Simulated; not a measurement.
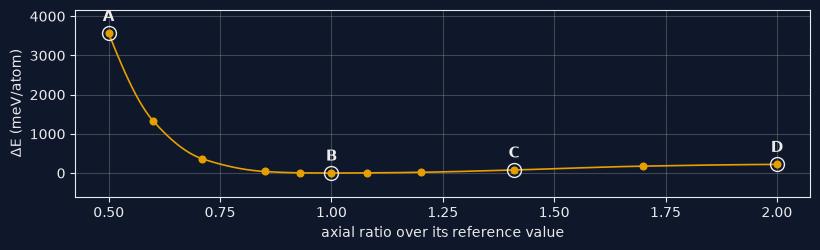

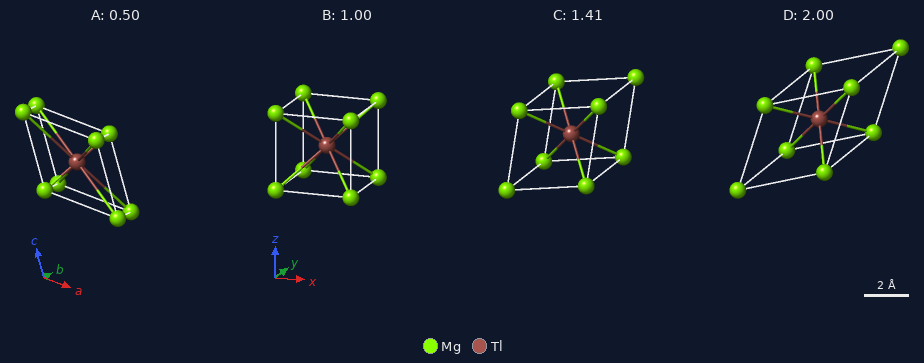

Crystalline MgTl (Pm-3m): the ratio of the cell's length along [111] to its lengths across, counted as 1 for the reference, is changed at fixed volume (a trigonal path), with the atoms kept at their fractional coordinates. x, y and z are the Cartesian axes of the input. The lettered frames are marked on the plot. The picture is a ball-and-stick view of the cell of the calculation, seen slightly off an axis.

These are results of DFT PBEsol, scalar-relativistic, plane waves, PAW, not measurements. (plane-wave cutoff 420 eV; k-point mesh 14 × 14 × 14; occupations gaussian; smearing width 0.15 eV; no spin polarisation). Energies (free energies at the smearing named) are counted from the cell as listed in its source, which wasn't relaxed.

> What does the scan show?

The lowest computed point lies at the relative ratio 1.00 (0 meV/atom). At the ends of the scan the energy is 3562 meV/atom (0.50) and 221 meV/atom (2.00). The unrelaxed reference is under a pressure of −0.6 GPa. The distortion takes the space group from Pm-3m to R-3m, except for Fm-3m at 2.00. At the relative ratio 2.00 the cell of the drawing goes a 3.635 → 4.080 Å, b 3.635 → 4.080 Å, c 3.635 → 4.080 Å, α 90.0° → 60.0°, β 90.0° → 60.0°, γ 90.0° → 60.0°.

Timing: 11 of the runs behind this (PBEsol single point; inputs of 2 atoms) took 4 to 14 s of wall time each (median 11 s), on one thread of Arm Neoverse V1. Launch command: `dft run input.yaml --threads 1 --pin off --max-ram 2560MiB --backend cpu --events-out ev --progress --plain --runs-dir out`. The hosts were shared, so the times are rough. The program was a development build.
